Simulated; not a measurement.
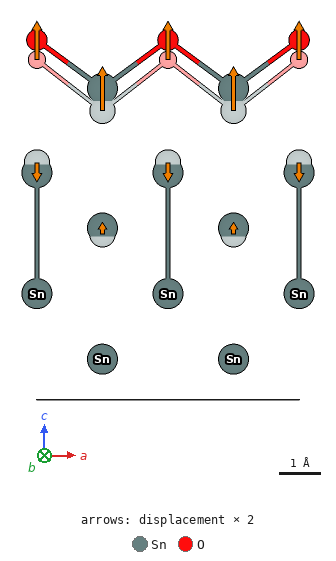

This is a constrained relaxation of a slab of composition Sn5O (cut from the I4/mmm phase). The starting structure is drawn faded, the final one solid; orange arrows show the displacements, magnified 2 times.

The picture is a ball-and-stick view of the 2 × 1 repeat of the cell, outlined in the plane, without the vacuum, seen along the b axis.

Case: O put at a bridge Sn-Sn site. The slab is the (1 0 0) face of Sn with O on it. 2 atoms are held fixed.

All numbers below come from DFT PBEsol, scalar-relativistic, plane waves, PAW. Settings: plane-wave cutoff 420 eV; k-point mesh 9 × 6 × 1; occupations gaussian; smearing width 0.1 eV; no spin polarisation; dipole correction; atoms relaxed in a fixed cell; force threshold 0.03 eV/Å; at most 70 steps.

> Describe the change and its energy.

The energy falls by 0.209 eV per cell of the calculation in 4 accepted moves (5 points after the start). The largest force component left free by the constraints goes from 1.3 to 0.02 eV/Å. 1 step only repeated the SCF at the same geometry. The atom that moves furthest is a Sn atom (0.56 Å along the normal (+c)). Largest moves by element: Sn 0.56 Å, O 0.49 Å. The cell doesn't change. Among the contacts that change: Sn–Sn 3.236 → 2.985 Å, O–Sn 2.050 → 2.008 Å. Among the angles between lasting bonds that change: Sn–O–Sn 104.2° → 107.3°, O–Sn–O 104.2° → 107.3°. The run took 2.2 min on 2 threads of Arm Neoverse V2, with other jobs on the host, peak memory 0.73 GiB.

Limits of the set-up: the periodic images lie only 3.2 Å apart, so the values are limited by the cell's size.
